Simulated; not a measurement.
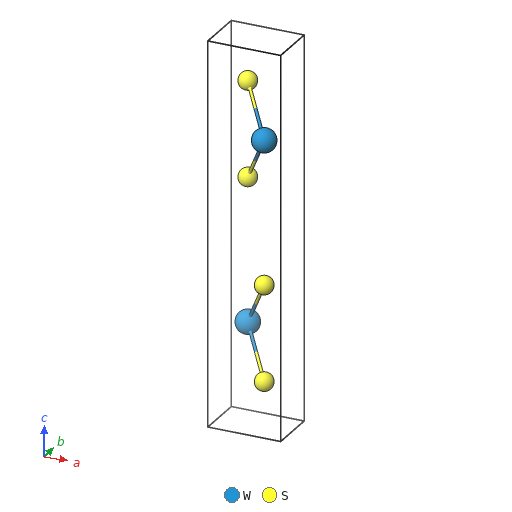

System: WS₂, space group P6_3/mmc (No. 194). The picture shows the cell.

Structure:
```
CELL_PARAMETERS angstrom
3.18000 0.00000 0.00000
-1.59000 2.75396 0.00000
0.00000 0.00000 12.50000
ATOMIC_POSITIONS crystal
W 0.66667 0.33333 0.75000
W 0.33333 0.66667 0.25000
S 0.66667 0.33333 0.37500
S 0.33333 0.66667 0.87500
S 0.66667 0.33333 0.12500
S 0.33333 0.66667 0.62500
```

How it was computed, with an electronic-structure code: Born effective charges by linear response at the zone centre, in units of the proton charge, Cartesian axes of the given cell; plane-wave DFT, no spin polarisation. Level: PBEsol.

- k mesh: 8×8×2
- occupations: fixed
- potentials: built-in PAW
- wave cutoff: 420 eV
- density cutoff: 1680 eV
- program settings: xc grid level 2, xc grid task field_response

Describe the result: the mean Born effective charge of each atom. The cases: W 1; W 2; S 1; S 2; S 3; S 4.

W 1 and W 2 share the largest size, 0.57 e, and the charges add up to 0.00 e. The diagonal components of each atom differ by at most 0.13 e. The Born charge xx, in e, is −0.610 for W 1, −0.610 for W 2, 0.305 for S 1, 0.305 for S 2, 0.305 for S 3 and 0.305 for S 4. The Born charge zz, in e, is −0.477 for W 1, −0.477 for W 2, 0.238 for S 1, 0.238 for S 2, 0.238 for S 3 and 0.238 for S 4.

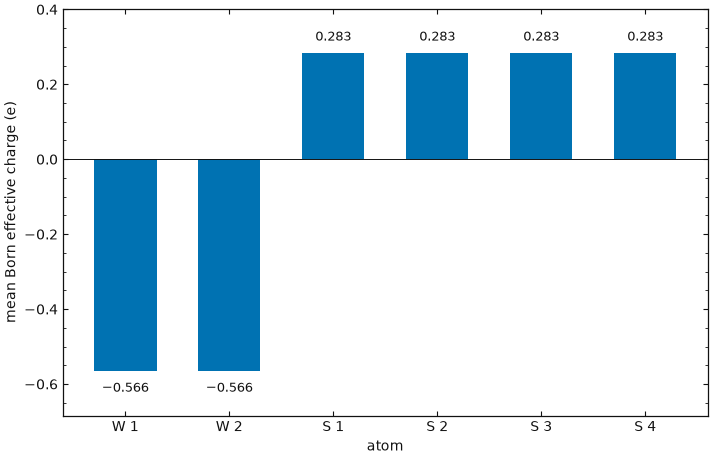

Caveats: spin-orbit coupling left out, heavy elements.

Timing: the run behind this (6 atoms in its input) took 82 s of wall time on 2 threads of Intel Xeon Platinum 8375C (Ice Lake), with a peak memory of 1 GiB. Command: `dft run input.yaml --threads 2 --pin off --max-ram 5632MiB --backend cpu --events-out ev --progress --plain --runs-dir out`. The host was shared, so the time is rough. The program was a development build.
